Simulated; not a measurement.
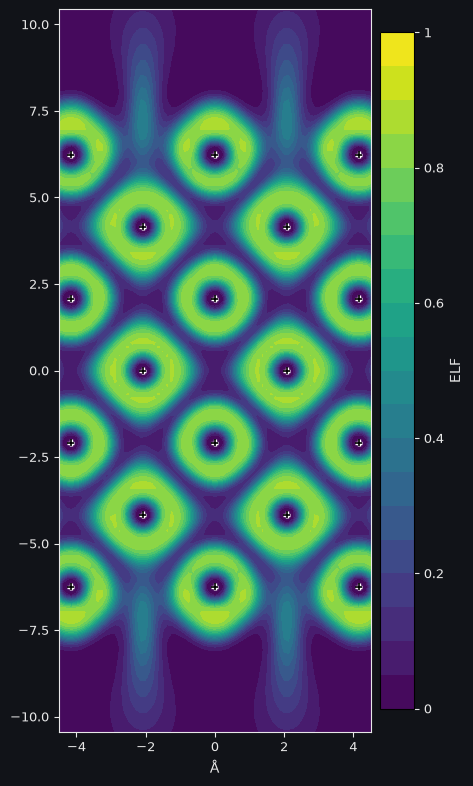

The ELF on a plane through atoms (crosses mark nuclei in the plane).

All numbers below come from an electronic-structure code, DFT PBE, scalar-relativistic, plane waves, PAW.

Candidates:
A. LaZnSbO, a = 4.25 Å, b = 4.25 Å, c = 9.65 Å, α = 90.00°, β = 90.00°, γ = 90.00°. Space group P4/nmm; a structure from a database of computed crystals, not necessarily the ambient phase.
B. LaS (slab), a = 4.16 Å, b = 5.88 Å, c = 27.48 Å, α = 90.00°, β = 90.00°, γ = 90.00°. Not relaxed (largest force component 0.8 eV/Å); computed without spin polarisation.

Which system is this?

Candidate B: LaS on the (010) plane of the calculation cell, a cut from vacuum to vacuum, which holds La and S. La–S (2.94 Å): the ELF peaks at about 0.85 in the valence shell of S, 0.8 Å from its nucleus, and drops to about 0.15 between the two atoms (no shared electron pair shows on this line).

Wall-clock times: PBE cell relaxation (8 atoms), 2.5 min on 4 threads; PBE single point (14 atoms), 6.2 min on one thread. They ran on AMD EPYC (Zen 3). This isn't a like-for-like benchmark. The hosts were shared, so the times are rough. The program was a development build.
